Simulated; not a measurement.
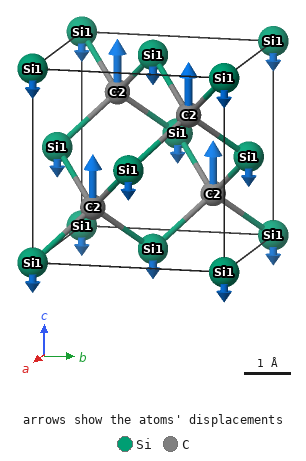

One vibrational mode of crystalline SiC at the zone centre. The blue arrows are the displacements of the atoms (eigenvector over the root of the mass), of arbitrary overall length and sign. Style: ball-and-stick. Shown: the conventional cell (4 times the calculation's cell), slightly off an axis. Lengths and directions refer to the drawn axes.

These are results of an electronic-structure code, DFT PBE, scalar-relativistic, plane waves, PAW, not measurements.

The input:
```yaml
crystal:
  lattice:
    - [0.0, 2.1898675892, 2.1898675892]
    - [2.1898675892, 0.0, 2.1898675892]
    - [2.1898675892, 2.1898675892, 0.0]
  atoms:
    - { symbol: Si, position: [0.0, 0.0, 0.0] }
    - { symbol: C, position: [0.25, 0.25, 0.25] }
basis:
  ecutwfc: 420
kpoints:
  mp_grid: { grid: [10, 10, 10] }
hamiltonian:
  xc: pbe
scf:
  occupations: { method: fixed }
output:
  eigenvalues: true
phonons:
  method: dfpt
  dielectric: true
  rigid_motions: translations
  raman: true
  eigenvectors: true
```

Command:
```bash
dft run input.yaml --threads 1 --pin off --max-ram 3072MiB --backend cpu --events-out ev --progress --plain --runs-dir out
```

Frequencies are those without the non-analytic (LO–TO) term.

> What mode is this, and where does it lie in the spectrum?

This is the T₂ mode (triply degenerate; one member of the set is drawn) at 775 cm⁻¹, the only optical level, infrared- and Raman-active by symmetry. The C sublattice moves against the Si sublattice, along c; the kinetic energy is shared as C 70 %, Si 30 %. Its infrared intensity is 60 (D/Å)²/amu for the set. The value is the transverse one; the longitudinal partner lies at 944 cm⁻¹.

Timing: the PBE phonon run behind this took 3.5 min (wall time) on one thread of Intel Xeon at 2.5 GHz (Skylake/Cascade Lake), with a peak memory of 0.74 GiB. The host was shared, and the program was a development build.
